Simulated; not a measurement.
Given this structure:

```cif
data_structure
_symmetry_space_group_name_H-M 'P 1'
_symmetry_Int_Tables_number 1
_cell_length_a 5.6700
_cell_length_b 5.6700
_cell_length_c 4.5300
_cell_angle_alpha 90.000
_cell_angle_beta 90.000
_cell_angle_gamma 120.000
_cell_volume 126.12
loop_
_atom_site_label
_atom_site_type_symbol
_atom_site_fract_x
_atom_site_fract_y
_atom_site_fract_z
_atom_site_occupancy
Mn1 Mn 0.83300 0.66600 0.25000 1
Mn2 Mn 0.16700 0.83300 0.75000 1
Mn3 Mn 0.33400 0.16700 0.25000 1
Mn4 Mn 0.16700 0.33400 0.75000 1
Mn5 Mn 0.83300 0.16700 0.25000 1
Mn6 Mn 0.66600 0.83300 0.75000 1
Sn1 Sn 0.33333 0.66667 0.25000 1
Sn2 Sn 0.66667 0.33333 0.75000 1
```

Q: Work out the structure from the coordinates.

A: The material is Mn3Sn. Space group: P6_3/mmc (No. 194). Lattice: primitive hexagonal. Counting shared atoms by their share gives 6 Mn, 2 Sn, or 8 atoms. Mn bonds to eight Mn and four Sn in an anticuboctahedral arrangement (2.80 to 2.84 Å to Mn, 2.79 to 2.84 Å to Sn). Sn bonds to twelve Mn in an anticuboctahedral arrangement at 2.79 to 2.84 Å. The bonds build a three-dimensional framework.

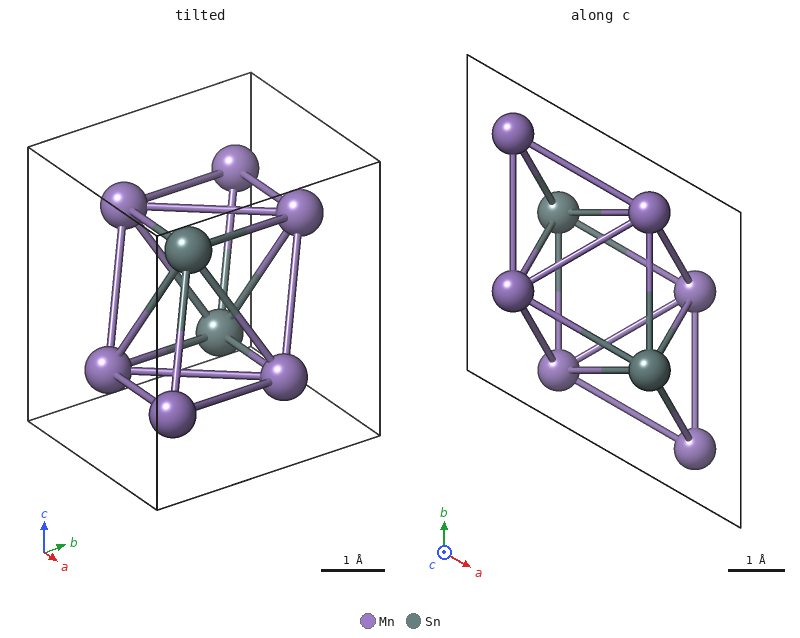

Ball-and-stick representation of a periodic structure, projected slightly off an axis and along the c axis. The wireframe shows the conventional unit cell.

The model was built from a structure as deposited in the Crystallography Open Database. Earlier steps of the study may have refined or changed the cell and positions. It went into a calculation with the program.

At this level of theory the cell isn't at rest (stretched, at -5 GPa), so its distances can differ from those at equilibrium, the more so the softer the solid.

A run of the PBE single point behind this (8 atoms in its input) took 5.2 min (wall time) on one thread of Intel Xeon Platinum 8259CL (Skylake/Cascade Lake), with a peak memory of 1.1 GiB. Launch command: `dft run input.yaml --threads 1 --pin off --max-ram 2560MiB --backend cpu --events-out ev --progress --plain --runs-dir out`. The host was shared, and the program was a development build.
